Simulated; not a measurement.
Input of the run:

```
crystal:
  lattice:
    - [4.794, 0.0, 0.0]
    - [0.0, 4.794, 0.0]
    - [0.0, 0.0, 4.794]
  atoms:
    - { symbol: Ca, position: [0.0, 0.0, 0.0] }
    - { symbol: Tl, position: [0.0, 0.5, 0.5] }
    - { symbol: Tl, position: [0.5, 0.0, 0.5] }
    - { symbol: Tl, position: [0.5, 0.5, 0.0] }
kpoints:
  mp_grid: { grid: [8, 8, 8] }
  band_path:
    path:
      - [0.0, 0.0, 0.0]
      - [0.0, 0.5, 0.0]
      - [0.5, 0.5, 0.0]
      - [0.0, 0.0, 0.0]
      - [0.5, 0.5, 0.5]
      - [0.0, 0.5, 0.0]
      - [0.5, 0.5, 0.5]
      - [0.5, 0.5, 0.0]
    npoints: 8
scf:
  occupations: { method: fermi_dirac, width: 0.08 }
hamiltonian:
  xc: pbe
  pseudopotentials: { kind: paw }
output:
  forces: true
  stress: true
  eigenvalues: true
  efg: { contact_densities: true }
  populations: true
  bader: true
  dos: { projected: true, de: 0.2, e_range: [-14, 8] }
```

Predict the main features of the band structure. The path is Γ–X–M–Γ–R–X–R–M.

A metal: 3 bands cross the Fermi level along this path. Bands cross the Fermi level on every line of the path. At X the nearest levels lie 0.50 eV below and 0.23 eV above the Fermi level.

Spin-orbit coupling is left out, which matters for Tl.

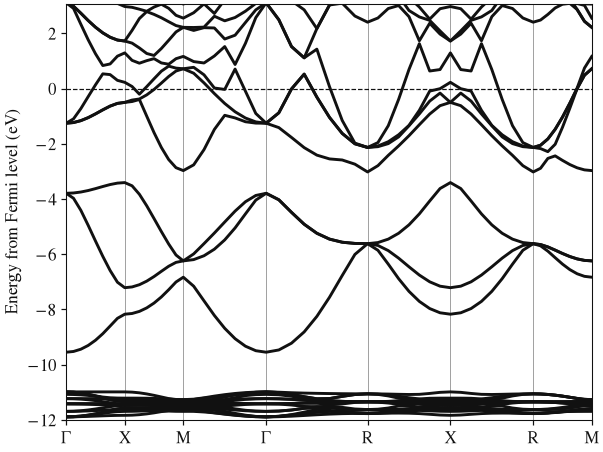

Band structure. Energies are counted from the Fermi level. The path runs straight from each named point to the next.

Simulated data, not a measurement (program: the program).

Run time: the run behind this (4 atoms in its input) took 34 s (wall time) on one thread (processor not recorded). The program was a development build.
